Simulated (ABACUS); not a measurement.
## Run report: As, geometry relaxation (part 1 of 5)

The run: geometry relaxation of As (R-3m, 2 atoms in the cell). Method and program: Kohn-Sham DFT of a periodic cell, PBE, SPMS ONCV 1.0 PBE, no spin polarisation (ABACUS 3.10.1).

The structure derives from an entry of the Crystallography Open Database.

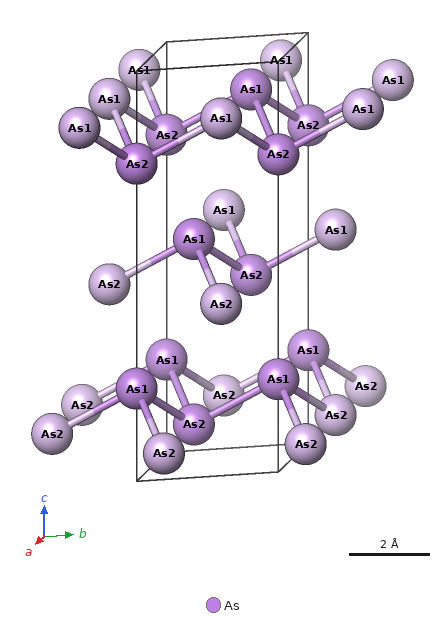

The input geometry (ball-and-stick view of the cell 3 times as large as that of the calculation, set on its symmetry axes, seen slightly off an axis; neighbours outside the cell are drawn fainter; atoms are numbered from 1 in the order of the input).

### Input
```
INPUT_PARAMETERS
suffix              As
calculation         cell-relax
basis_type          lcao
pseudo_dir          ./
orbital_dir         ./
symmetry            1
dft_functional      pbe
ecutwfc             100
pseudo_rcut         10
nspin               1
nbands              18
ks_solver           genelpa
smearing_method     fd
smearing_sigma      0.00367493
scf_thr             1e-07
scf_nmax            100
mixing_type         broyden
mixing_beta         0.7
cal_force           1
cal_stress          1
out_mul             1
relax_nmax          60
force_thr_ev        0.005
relax_method        cg
out_stru            1
stress_thr          0.2
```

### File STRU
```
ATOMIC_SPECIES
As 74.9216 33_As_15_1.8_2.1_pbe_n_v1.0.upf

NUMERICAL_ORBITAL
As_confined-atom_7au_1s1p1d.orb

LATTICE_CONSTANT
1.8897261246

LATTICE_VECTORS
1.8807968987 1.0858785957 3.5140619945
-1.8807968987 1.0858785957 3.5140619945
0.0000000000 -2.1717571915 3.5140619945

ATOMIC_POSITIONS
Cartesian

As
0.0
2
0.0000000000 0.0000000000 2.3825340323 1 1 1
0.0000000000 -0.0000000001 8.1596519512 1 1 1
```

### File KPT
```
K_POINTS
0
Gamma
8 8 8 0 0 0
```

Run as:
```bash
OMP_NUM_THREADS=1 mpirun -np 4 abacus > log
```

### Output
```
ABACUS v3.10.1

               Atomic-orbital Based Ab-initio Computation at UStc

 ------------------------------------------------------------------------------------

 READING GENERAL INFORMATION
                           global_out_dir = OUT.As/
                           global_in_card = INPUT
                               pseudo_dir = ./
                              orbital_dir = ./
                                    DSIZE = 4
                                    GSIZE = 1

 READING UNITCELL INFORMATION
                                    ntype = 1
                  lattice constant (Bohr) = 1.88973
              lattice constant (Angstrom) = 1

 READING ATOM TYPE 1
                               atom label = As
                      L=0, number of zeta = 1
                      L=1, number of zeta = 1
                      L=2, number of zeta = 1
             number of atom for this type = 2

                        TOTAL ATOM NUMBER = 2
CARTESIAN COORDINATES ( UNIT =       1.889726124600 Bohr ).
    atom                   x                   y                   z     mag                  vx                  vy                  vz
tauc_As1            0.0000000000        0.0000000000        2.3825340323  0.0000        0.0000000000        0.0000000000        0.0000000000
tauc_As2            0.0000000000       -0.0000000001        8.1596519512  0.0000        0.0000000000        0.0000000000        0.0000000000

                          Volume (Bohr^3) = 290.59
                             Volume (A^3) = 43.0609

 Lattice vectors: (Cartesian coordinate: in unit of a_0)
              +1.8808            +1.08588            +3.51406
              -1.8808            +1.08588            +3.51406
                   +0            -2.17176            +3.51406
 Reciprocal vectors: (Cartesian coordinate: in unit of 2 pi/a_0)
            +0.265845           +0.153486           +0.094857
            -0.265845           +0.153486           +0.094857
                   +0           -0.306971           +0.094857
 The esolver type has been set to : ksdft_lcao

                PAO radial cut off (Bohr) = 10

 Read in pseudopotential file is 33_As_15_1.8_2.1_pbe_n_v1.0.upf
                     pseudopotential type = NC
          exchange-correlation functional = PBE
                 nonlocal core correction = 1
                        valence electrons = 15
                                     lmax = 2
                           number of zeta = 3
                     number of projectors = 6
                           L of projector = 0
                           L of projector = 0
                           L of projector = 1
                           L of projector = 1
                           L of projector = 2
                           L of projector = 2
     initial pseudo atomic orbital number = 18

 SETUP THE ELECTRONS NUMBER
            electron number of element As = 15
      total electron number of element As = 30
            AUTOSET number of electrons:  = 30
                           occupied bands = 15
                                   NLOCAL = 18
                                   NBANDS = 18
                                   NBANDS = 18
                                   NLOCAL = 18

%%%%%%%%%%%%%%%%%%%%%%%%%%%%%%%%%%%%%%%%%%%%%%%%%%%%%%%%%%%%%%%%%%%%%%%%%%%%%%%%%%%%%%%%%%%%%%%%%%%%%%%%%%
 Warning: the number of valence electrons in pseudopotential > 5 for As: [Ar] 3d10 4s2 4p3
 Pseudopotentials with additional electrons can yield (more) accurate outcomes, but may be less efficient.
 If you're confident that your chosen pseudopotential is appropriate, you can safely ignore this warning.
%%%%%%%%%%%%%%%%%%%%%%%%%%%%%%%%%%%%%%%%%%%%%%%%%%%%%%%%%%%%%%%%%%%%%%%%%%%%%%%%%%%%%%%%%%%%%%%%%%%%%%%%%%

 SETUP THE PLANE WAVE BASIS
 energy cutoff for charge/potential (unit:Ry) = 400
            fft grid for charge/potential = [ 50, 50, 50 ]
                        fft grid division = [ 5, 5, 5 ]
        big fft grid for charge/potential = [ 10, 10, 10 ]
                                     nbxx = 300
                                     nrxx = 37500

 SETUP PLANE WAVES FOR CHARGE/POTENTIAL
                    number of plane waves = 39331
                         number of sticks = 1575

 PARALLEL PW FOR CHARGE/POTENTIAL
     PROC   COLUMNS(POT)             PW
        1            393           9832
        2            394           9833
        3            394           9833
        4            394           9833
 --------------- sum -------------------
        4           1575          39331
                            number of |g| = 2670
                                  max |g| = 36.1719
                                  min |g| = 0

----------- Double Check Mixing Parameters Begin ------------
mixing_type: broyden
mixing_beta: 0.7
mixing_gg0: 1
mixing_gg0_min: 0.1
mixing_ndim: 8
----------- Double Check Mixing Parameters End ------------

 LATTICE VECTORS: (CARTESIAN COORDINATE: IN UNIT OF A0)
              +1.8808            +1.08588            +3.51406
              -1.8808            +1.08588            +3.51406
                   +0            -2.17176            +3.51406
                       right hand lattice = 1
                                   NORM_A = 4.131
                                   NORM_B = 4.131
                                   NORM_C = 4.131
                           ALPHA (DEGREE) = 54.167
                           BETA  (DEGREE) = 54.167
                           GAMMA (DEGREE) = 54.167

 The lattice vectors have been changed (STRU_SIMPLE.cif)

(for optimal symmetric configuration:)
                             BRAVAIS TYPE = 7
                     BRAVAIS LATTICE NAME = 07. Rhombohedral (Trigonal) cell
                                    ibrav = 7
                                    IBRAV = 7
                                  BRAVAIS = TRIGONAL (RHOMBOEDRIC) CELL
                       LATTICE CONSTANT A = 4.131
                               COS(ALPHA) = 0.585425
Original cell was already a primitive cell.
                        ROTATION MATRICES = 12
              PURE POINT GROUP OPERATIONS = 12
                   SPACE GROUP OPERATIONS = 12
                                       C2 = 3
                                       C3 = 2
                                       C4 = 0
                                       C6 = 0
                                       S1 = 3
                                       S3 = 0
                                       S4 = 0
                                       S6 = 2
                              POINT GROUP = D_3d
                                       C2 = 3
                                       C3 = 2
                                       C4 = 0
                                       C6 = 0
                                       S1 = 3
                                       S3 = 0
                                       S4 = 0
                                       S6 = 2
               POINT GROUP IN SPACE GROUP = D_3d

 SETUP K-POINTS
                                    nspin = 1
                   Input type of k points = Monkhorst-Pack(Gamma)
                                   nkstot = 512
                       right hand lattice = 1
(for reciprocal lattice: )
                             BRAVAIS TYPE = 7
                     BRAVAIS LATTICE NAME = 07. Rhombohedral (Trigonal) cell
                                    ibrav = 7
                       right hand lattice = 1
(for k-lattice: )
                             BRAVAIS TYPE = 7
                     BRAVAIS LATTICE NAME = 07. Rhombohedral (Trigonal) cell
                                    ibrav = 7
                       right hand lattice = 1
                        ROTATION MATRICES = 12
                               nkstot_ibz = 65
K-POINTS REDUCTION ACCORDING TO SYMMETRY
     IBZ    DIRECT_X    DIRECT_Y    DIRECT_Z  WEIGHT  ibz2bz
       1  0.00000000  0.00000000  0.00000000  0.0020       0
       2  0.12500000  0.00000000  0.00000000  0.0117       1
       3  0.25000000  0.00000000  0.00000000  0.0117       2
       4  0.37500000  0.00000000  0.00000000  0.0117       3
       5  0.50000000  0.00000000  0.00000000  0.0059       4
       6  0.12500000  0.12500000  0.00000000  0.0117       9
       7  0.25000000  0.12500000  0.00000000  0.0234      10
       8  0.37500000  0.12500000  0.00000000  0.0234      11
       9  0.50000000  0.12500000  0.00000000  0.0234      12
      10 -0.12500000  0.37500000  0.00000000  0.0234      13
      11 -0.12500000  0.25000000  0.00000000  0.0234      14
      12 -0.12500000  0.12500000  0.00000000  0.0117      15
      13  0.25000000  0.25000000  0.00000000  0.0117      18
      14  0.37500000  0.25000000  0.00000000  0.0234      19
      15  0.50000000  0.25000000  0.00000000  0.0234      20
      16 -0.25000000  0.37500000  0.00000000  0.0234      21
      17 -0.25000000  0.25000000  0.00000000  0.0117      22
      18  0.37500000  0.37500000  0.00000000  0.0117      27
      19  0.50000000  0.37500000  0.00000000  0.0234      28
      20 -0.37500000  0.37500000  0.00000000  0.0117      29
      21  0.50000000  0.50000000  0.00000000  0.0059      36
      22  0.12500000  0.12500000  0.12500000  0.0039      73
      23  0.12500000  0.12500000  0.25000000  0.0117      74
      24  0.12500000  0.12500000  0.37500000  0.0117      75
      25  0.50000000  0.12500000  0.12500000  0.0117      76
      26 -0.12500000  0.37500000 -0.12500000  0.0117      77
      27 -0.25000000  0.12500000  0.12500000  0.0117      78
      28 -0.12500000  0.12500000  0.12500000  0.0117      79
      29  0.25000000  0.25000000  0.12500000  0.0117      82
      30  0.37500000  0.25000000  0.12500000  0.0234      83
[... 35 further k points ...]

                               nkstot now = 65
[... K-POINTS DIRECT COORDINATES: 65 rows ...]

           k-point number in this process = 65
       minimum distributed K point number = 65
[... stars of the k points ...]

[... K-POINTS CARTESIAN COORDINATES: 65 rows ...]

[... K-POINTS DIRECT COORDINATES: 65 rows ...]

 SETUP PLANE WAVES FOR WAVE FUNCTIONS
     energy cutoff for wavefunc (unit:Ry) = 100
              fft grid for wave functions = [ 50, 50, 50 ]
                    number of plane waves = 6281
                         number of sticks = 465

 PARALLEL PW FOR WAVE FUNCTIONS
     PROC   COLUMNS(POT)             PW
        1            116           1571
        2            116           1570
        3            116           1570
        4            117           1570
 --------------- sum -------------------
        4            465           6281

 SET NONLOCAL PSEUDOPOTENTIAL PROJECTORS
 max number of nonlocal projetors among all species is 6

 -------------------------------------------
 STEP OF RELAXATION : 1
 -------------------------------------------

 SETUP SEARCHING RADIUS FOR PROGRAM TO SEARCH ADJACENT ATOMS
                  longest orb rcut (Bohr) = 7
   longest nonlocal projector rcut (Bohr) = 2.14
                     search radius (Bohr) = 18.3
              searching radius is (Bohr)) = 18.3
         searching radius unit is (Bohr)) = 1.89
                         PeriodicBoundary = 1
                        Radius(unit:lat0) = 9.67
                                   glayer = [ 5, 5, 5 ]
                             glayer_minus = [ 4, 4, 4 ]

Find the coordinate range of the input atom(unit:lat0).
                                  min_tau = [ -15, -17.4, -39.8 ]
                                  max_tau = [ 15, 17.4, 50.3 ]
                                BoxNumber = [ 9, 9, 9 ]

 SETUP EXTENDED REAL SPACE GRID FOR GRID INTEGRATION
                          real space grid = [ 50, 50, 50 ]
                 big cell numbers in grid = [ 10, 10, 10 ]
             meshcell numbers in big cell = [ 5, 5, 5 ]
                        extended fft grid = [ 12, 12, 12 ]
                dimension of extened grid = [ 35, 35, 35 ]
                            UnitCellTotal = 125
              Atom number in sub-FFT-grid = 2
    Local orbitals number in sub-FFT-grid = 18
                                ParaV.nnr = 4255
                                 init_chg = atomic

 LCAO ALGORITHM --------------- ION=   1  ELEC=   1--------------------------------

 Density error is 0.0219126117682
----------------------------------------------------------
     Energy           Rydberg                 eV
----------------------------------------------------------
 E_KohnSham     -395.7166513008      -5384.0012511705
 E_Harris       -395.7022828192      -5383.8057579480
 E_Fermi        0.9064867781         12.3333853438
----------------------------------------------------------

 LCAO ALGORITHM --------------- ION=   1  ELEC=   2--------------------------------

 Density error is 0.00481766055673
----------------------------------------------------------
     Energy           Rydberg                 eV
----------------------------------------------------------
 E_KohnSham     -395.7184854775      -5384.0262064249
 E_Harris       -395.6115306315      -5382.5710110905
 E_Fermi        0.9000185126         12.2453800768
----------------------------------------------------------

 LCAO ALGORITHM --------------- ION=   1  ELEC=   3--------------------------------

 Density error is 0.00103535941496
----------------------------------------------------------
     Energy           Rydberg                 eV
----------------------------------------------------------
 E_KohnSham     -395.7185608061      -5384.0272313220
 E_Harris       -395.6686619891      -5383.3483230872
 E_Fermi        0.9011118491         12.2602556835
----------------------------------------------------------

 LCAO ALGORITHM --------------- ION=   1  ELEC=   4--------------------------------

 Density error is 0.000104819986715
```

Time and hardware: the PBE cell relaxation behind this (2 atoms in its input) took 16 s of wall time on 4 MPI ranks of Intel Xeon Platinum 8488C (Sapphire Rapids). The host was shared with other jobs.
